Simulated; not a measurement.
CaClF

```
CELL_PARAMETERS angstrom
3.92629 0.00000 0.00000
0.00000 3.92629 0.00000
0.00000 0.00000 6.87453
ATOMIC_POSITIONS crystal
Ca 0.50000 0.00000 0.19620
Ca 0.00000 0.50000 0.80380
Cl 0.50000 0.00000 0.64320
Cl 0.00000 0.50000 0.35680
F 0.00000 0.00000 0.00000
F 0.50000 0.50000 0.00000
```

Space group P4/nmm; computed pressure about −2 GPa in this cell.

Theory: DFT, PAW plane waves, r2SCAN.

Core electrons are frozen (PAW), and the valence fields are smoothed inside the atomic spheres.

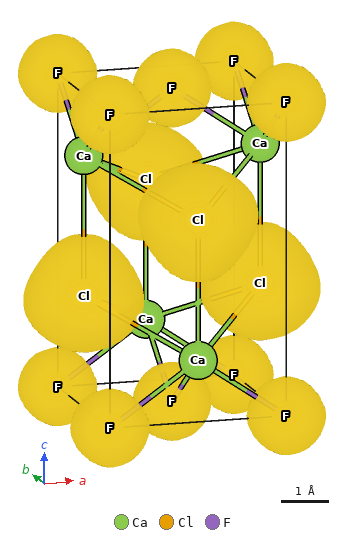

Figure 1. Isosurface of the electron localisation function at 0.7 (yellow), seen slightly off an axis. Core shells are left out. Sticks mark near contacts.

> Where are the electrons localised?

The surface consists of two regions wrapped around Cl (the valence shell of each) and two regions wrapped around F (the valence shell of each), counted in one cell of 6 atoms. Regions shared between cells count once.


Ca–F (2.38 Å): the ELF is about 0.05 at the midpoint: a closed-shell, largely ionic contact. Ca–Cl (2.99 Å): the ELF peaks at about 0.90 in the valence shell of Cl, 0.8 Å from its nucleus, and drops to about 0.05 between the two atoms; an ionic contact with no shared pair.

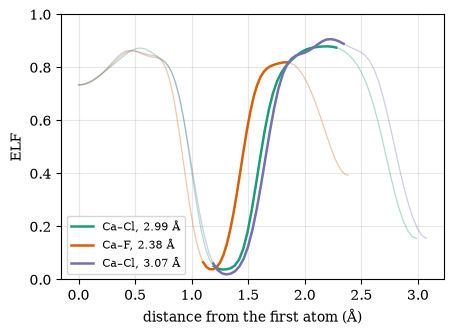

Figure 2. ELF along straight lines between neighbouring atoms. Thin, pale parts lie inside the atomic spheres.

> What can be read from the curves?

Ca–Cl (3.07 Å): the ELF peaks at about 0.90 in the valence shell of Cl, 0.8 Å from its nucleus, and drops to about 0 between the two atoms (a closed-shell, largely ionic contact).

> Which way does charge flow, and how much by Bader's partition?

Electrons move from Ca towards Cl and F. Bader charges: Ca +1.67, Cl −0.82 and F −0.85 e.

> Does the calculation make it a metal, or give it a gap?

It is gapped, with a Kohn–Sham gap of 6.3 eV at the computed k-points (the band edges may lie off the mesh, which would make the gap smaller).

Cost: the run behind this (6 atoms in its input) took 32 s of wall time on one thread (processor not recorded). The program was a development build.
